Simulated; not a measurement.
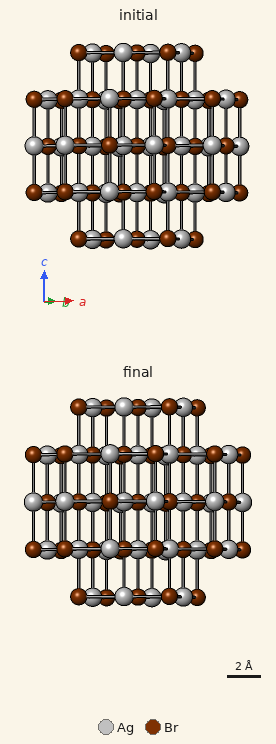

The structure of crystalline AgBr (set up in Fm-3m) before (top) and after (bottom) a relaxation, at one scale.

Style: ball-and-stick. Shown: the conventional cell (4 times the calculation's cell), from a free direction. Lengths and directions refer to the drawn axes.

The run lets cell and atoms move.

Theory: Kohn-Sham DFT of a periodic cell, PBE, built-in PAW.

Input file:
```yaml
crystal:
  lattice:
    - [0.0, 2.87015, 2.87015]
    - [2.87015, 0.0, 2.87015]
    - [2.87015, 2.87015, 0.0]
  atoms:
    - { symbol: Ag, position: [0.0, 0.0, 0.0] }
    - { symbol: Br, position: [0.5, 0.5, 0.5] }
hamiltonian:
  xc: pbe
  pseudopotentials: { kind: paw }
kpoints:
  mp_grid: { grid: [8, 8, 8] }
scf:
  occupations: { method: fermi_dirac, width: 0.05 }
output:
  forces: true
  stress: true
relax:
  f_tol: 0.01
  max_steps: 40
  cell: { stress_tol: 0.05 }
```

Command:
```bash
dft run input.yaml --threads 2 --pin off --max-ram 5632MiB --backend cpu --events-out ev --progress --plain --runs-dir out
```

> Summarise the run.

The atoms keep their places relative to the cell (all moves are under 0.005 Å). The drawn cell changes as follows: a = b = c 5.740 → 5.843 Å (+1.8 %); the volume changes by +5.5 %. Among the contacts that change: Ag–Br 2.870 → 2.922 Å. The space group stays Fm-3m (No. 225). After 2 accepted moves (3 points after the start) the energy has fallen by 8.7 meV per atom. All forces vanish by symmetry, so only the cell relaxes. Pressure: 2.32 GPa at the start and −0.05 GPa at the end. At 1 point the geometry stayed and the basis and grid were re-selected for the new cell (energy shift of 0.3 meV per atom at most each time). Cost: 2.7 s on 2 threads of Arm Neoverse V1, with other jobs on the host, peak memory 0.32 GiB.
